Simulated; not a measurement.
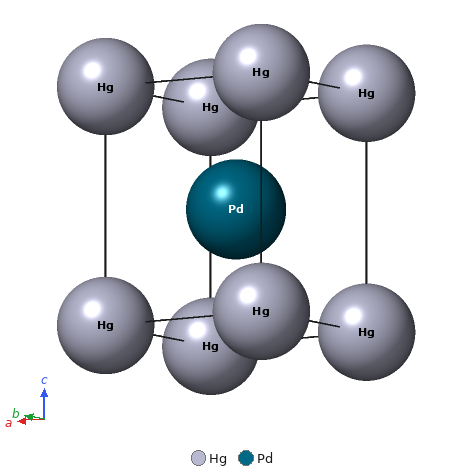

An orthographic spheres-only view of the structure, from a general direction. The simulation cell is outlined; an atom on or near a face, edge or corner is repeated at each equivalent position.

The program read this input:
```yaml
crystal:
  lattice:
    - [2.8784549295, 0.0, 0.0]
    - [0.0, 2.8784549295, 0.0]
    - [0.0, 0.0, 3.692]
  atoms:
    - { symbol: Hg, position: [0.0, 0.0, 0.0] }
    - { symbol: Pd, position: [0.5, 0.5, 0.5] }
basis:
  ecutwfc: 500
kpoints:
  mp_grid: { grid: [16, 16, 14] }
hamiltonian:
  xc: r2scan
scf:
  occupations: { method: gaussian, width: 0.15 }
output:
  forces: true
  stress: true
  eigenvalues: true
  write_density: true
  write_potential: true
  elf: true
  volumetric_format: npy
```
Run as:
```sh
dft run input.yaml --threads 1 --pin off --max-ram 2560MiB --backend cpu --events-out ev --progress --plain --runs-dir out
```

Level of theory: DFT r2SCAN, scalar-relativistic, plane waves, PAW. Settings were E_cut = 500 eV, k-point mesh 16×16×14, Gaussian smearing of 0.15 eV, no spin polarisation.

Is the electronic structure metallic or gapped?

No gap: in this calculation bands cross the Fermi level.

How far is the cell from zero pressure?

The computed pressure is 25.5 GPa (compressed: it would expand). The stress isn't hydrostatic: its largest component is 26.1 GPa in size.

The model was built from a structure as deposited in the Crystallography Open Database. The cell was then strained or its atoms displaced on purpose. It was run through an electronic-structure code as a DFT input.

At this level of theory the run's own cell isn't at rest (compressed, at 25 GPa), so its distances can differ from those at equilibrium, the more so the softer the solid.

The r2SCAN single point behind this (2 atoms in its input) needed 38 s on one thread of Arm Neoverse V1, with a peak memory of 0.56 GiB. The host was shared with other jobs. The program was a development build.
